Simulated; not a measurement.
Input file:

```
crystal:
  lattice:
    - [0.0, 2.8726923284, 2.8726923284]
    - [2.8726923284, 0.0, 2.8726923284]
    - [2.8726923284, 2.8726923284, 0.0]
  atoms:
    - { symbol: Ga, position: [0.0, 0.0, 0.0] }
    - { symbol: As, position: [0.25, 0.25, 0.25] }
basis:
  ecutwfc: 500
kpoints:
  mp_grid: { grid: [12, 12, 12] }
  band_path:
    path:
      - [[0.0, 0.0, 0.0], [-0.5, -0.5, 0.0], [-0.375, -0.375, 0.25]]
      - [[-0.375, 0.0, 0.375], [0.0, 0.0, 0.0], [0.0, 0.0, 0.5], [-0.5, -0.25, 0.25], [-0.5, -0.5, 0.0]]
    npoints: 14
hamiltonian:
  xc: r2scan
scf:
  occupations: { method: gaussian, width: 0.02 }
  n_extra_bands: 6
output:
  forces: true
  stress: true
  eigenvalues: true
  populations: true
  dos: { projected: true, de: 0.02, nscf_kmesh: { grid: [15, 15, 15] } }
  bader: true
  write_density: true
  write_potential: true
  elf: true
  volumetric_format: npy
```

Run with:

```sh
dft run input.yaml --threads 1 --pin off --max-ram 2560MiB --backend cpu --events-out ev --progress --plain --runs-dir out
```

Below, planes, directions and counts refer to the conventional cell (a = 5.75 Å, b = 5.75 Å, c = 5.75 Å, α = 90.00°, β = 90.00°, γ = 90.00°).

Space group F-43m; a structure taken from a database or generated by program, which may or may not match a known phase; computed pressure about −3 GPa in this cell.

Computed with DFT r2SCAN, scalar-relativistic, plane waves, PAW.

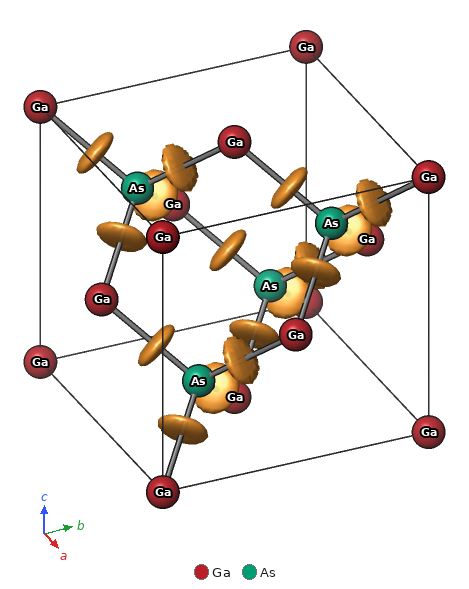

GaAs. Isosurface of the ELF at 0.75 (orange), seen at an oblique angle. Core shells and regions of very low density are left out. Sticks mark near contacts.

In a PAW calculation such maps are meaningful between the atoms, not at the nuclei.

> Where are the electrons localised?

The surface consists of 16 regions between bonded As–Ga atoms (shared pairs), counted in one cell of 8 atoms. Any copies at cell faces, edges or corners count once. Along the contacts the grid gives the following. Ga–As (2.49 Å): the ELF peaks at about 0.80 between the atoms: localised, covalent bonding.

Time and hardware: the r2SCAN single point behind this (2 atoms in its input) needed 54 s on one thread of Arm Neoverse V2, with a peak memory of 0.48 GiB. The host was shared, and the program was a development build.
